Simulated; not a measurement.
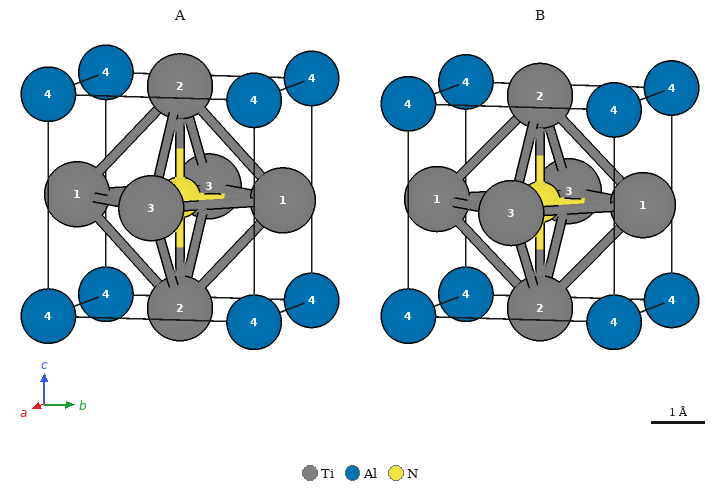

Two geometries of crystalline Ti₃AlN (set up in Pm-3m): one is the relaxed structure, the other was perturbed away from it. Style: ball-and-stick. Shown: the cell of the calculation, slightly off an axis.

The calculation used an electronic-structure code, DFT PBEsol, scalar-relativistic, plane waves, PAW. Settings: plane-wave cutoff 420 eV; k-point mesh 10 × 10 × 10; occupations gaussian; smearing width 0.1 eV; no spin polarisation.

Which is the distorted one, and what does the distortion cost?

Structure A is the perturbed one. Strain along c alone, +4.5 %, is applied. Symmetry leaves the atoms no freedom, so this is a single point. Near-neighbour distances before and after: N–Ti 2.043 → 2.043 to 2.135 Å, Ti–Ti 2.889 → 2.889 to 2.955 Å. The space group (tolerance 0.01 Å) goes from Pm-3m (No. 221) to P4/mmm (No. 123). Energy change: +16.7 meV per atom. The pressure goes from 0.0 to −6.7 GPa. The principal stresses (compression positive) are −8.5 GPa along c and −5.9 GPa across it. All forces vanish by symmetry. It is metallic before and after.

Cost: of two of the runs behind this (PBEsol single point; inputs of 5 atoms), the shorter took 6.5 s of wall time and the longer 16 s, on one thread of Arm Neoverse V1. The hosts were shared with other jobs. The program was a development build.
